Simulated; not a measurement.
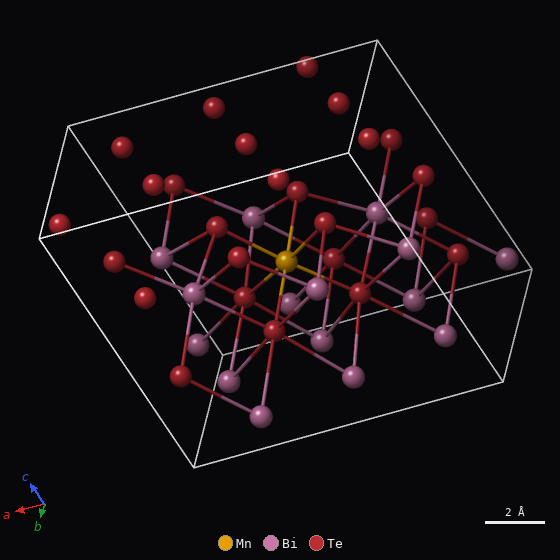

We look at a ball-and-stick model of the crystal from a general direction. The outline marks the supercell. The host is Bi₂Te₃, in a cell of 35 sites, and the cell is neutral.

### What kind of defect was put in?

Manganese on a bismuth site (a substitutional impurity). It is bonded to six Te in an octahedral arrangement at about 2.8 to 2.9 Å.

The numbers come from DFT PBE, scalar-relativistic, plane waves, PAW, using plane waves to 420 eV, k-grid 2×2×2, Gaussian smearing of 0.01 eV, collinear spins.

### Does the defect leave unpaired spin?

Yes, a net moment of 4.0 μB per cell in this solution.

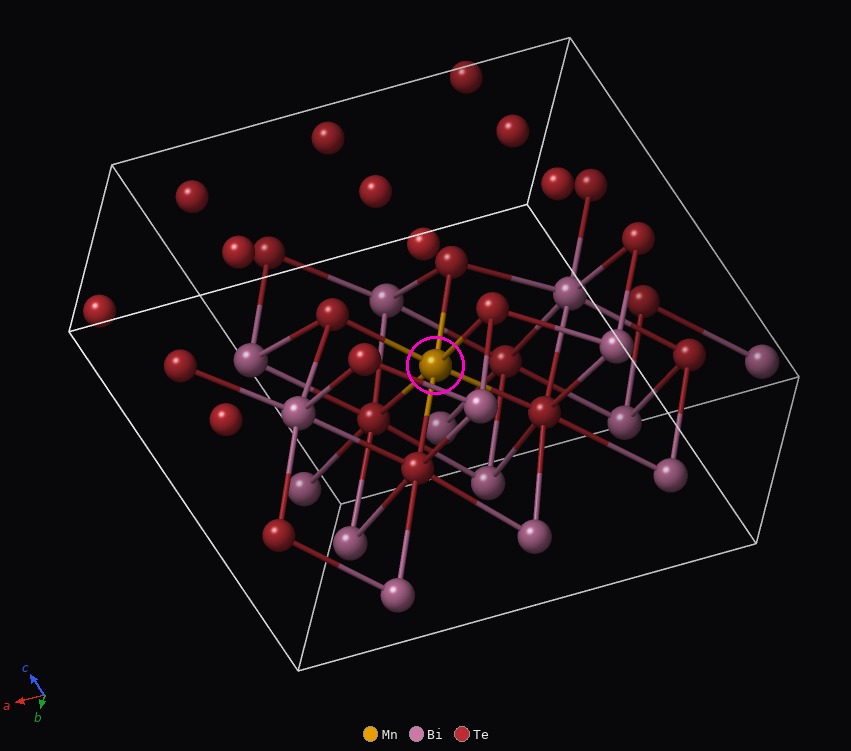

The same cell with a ring at the defect's site.

The atoms were relaxed in the host's cell with DFT PBE, scalar-relativistic, plane waves, PAW.

The PBE relaxation behind this (35 atoms in its input) took 1.9 min of wall time on 4 threads of Intel Xeon 6975P-C (Granite Rapids), with a peak memory of 7.7 GiB. The machine was shared, and the program was a development build.
